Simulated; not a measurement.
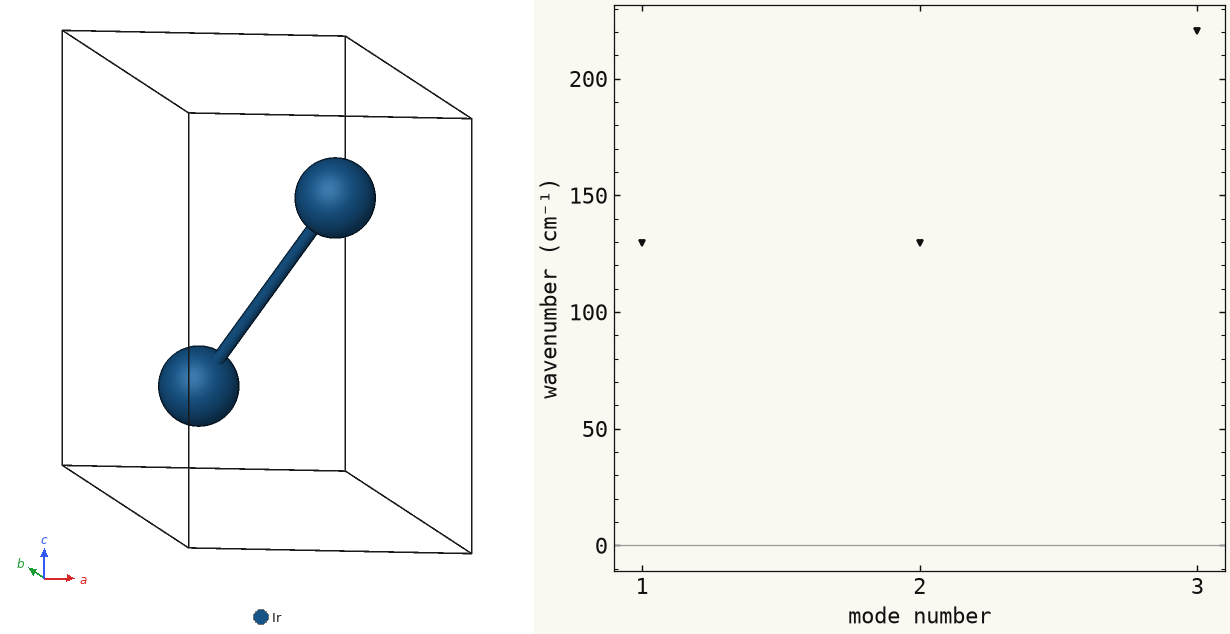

Zone-centre optical phonon frequencies (the three acoustic modes are left out) for Ir, space group P6_3/mmc (No. 194). The conventional cell is drawn beside the plot.

No frequency is imaginary, so the structure is stable to these displacements (zone-boundary modes weren't tested here). The highest mode lies at 220.5 cm⁻¹. The optical modes lie at 129.8 (×2), 220.5 cm⁻¹.

Computed with an electronic-structure code: harmonic phonon frequencies at the zone centre with atoms at rest in the given cell, without the long-range term of polar modes, the three translations left out, imaginary frequencies are negative; plane waves with PAW datasets, Γ-centred k mesh. Level: LDA, no spin polarisation.

- wave cutoff: 420 eV
- k mesh: 18×18×10
- occupations: Fermi–Dirac
- smearing width: 0.15 eV
- pressure: 11 GPa
- phonon method: linear response

Structure:
```cif
data_structure
_symmetry_space_group_name_H-M 'P 1'
_symmetry_Int_Tables_number 1
_cell_length_a 2.6835
_cell_length_b 2.6835
_cell_length_c 4.3520
_cell_angle_alpha 90.000
_cell_angle_beta 90.000
_cell_angle_gamma 120.000
_cell_volume 27.14
loop_
_atom_site_label
_atom_site_type_symbol
_atom_site_fract_x
_atom_site_fract_y
_atom_site_fract_z
_atom_site_occupancy
Ir1 Ir 0.66667 0.33333 0.75000 1
Ir2 Ir 0.33333 0.66667 0.25000 1
```

Caveats: metal sensitive to the k mesh.

The LDA phonon run behind this took 2.3 min of wall time on one thread of AMD EPYC (Zen 3), with a peak memory of 1.1 GiB. The command was `dft run input.yaml --threads 1 --pin off --max-ram 3072MiB --backend cpu --events-out ev --progress --plain --runs-dir out`. The host was shared, so the time is rough. The program was a development build.
